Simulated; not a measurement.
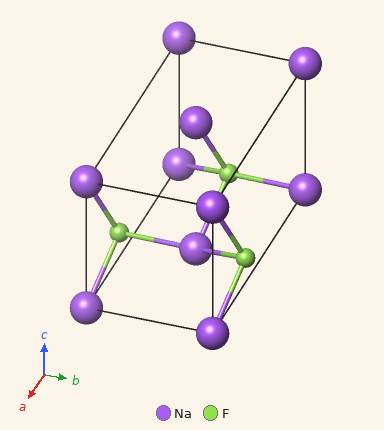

The crystal in a ball-and-stick representation, seen from a general direction. The parallelepiped is the conventional unit cell.

> Formula?

NaF. The cell holds 2 Na, 2 F, counting shared atoms by their share.

> Which of the Bravais lattices applies?

Base-centred monoclinic.

> What is the Hermann-Mauguin symbol of the space group?

Cm (No. 8), with Na on 2a and F on 2a.

The initial geometry was a measured structure from the Crystallography Open Database. The cell was then strained or its atoms displaced on purpose. The program was used for an electronic-structure calculation on it.

At this level of theory the run's own cell isn't at rest (compressed, at 11 GPa and force components up to 2.3 eV/Å), so its distances can differ from those at equilibrium, the more so the softer the solid.

The PBE single point behind this (2 atoms in its input) took 6.3 s of wall time on one thread of Arm Neoverse V1, with a peak memory of 0.31 GiB. The host was shared with other jobs. The program was a development build.
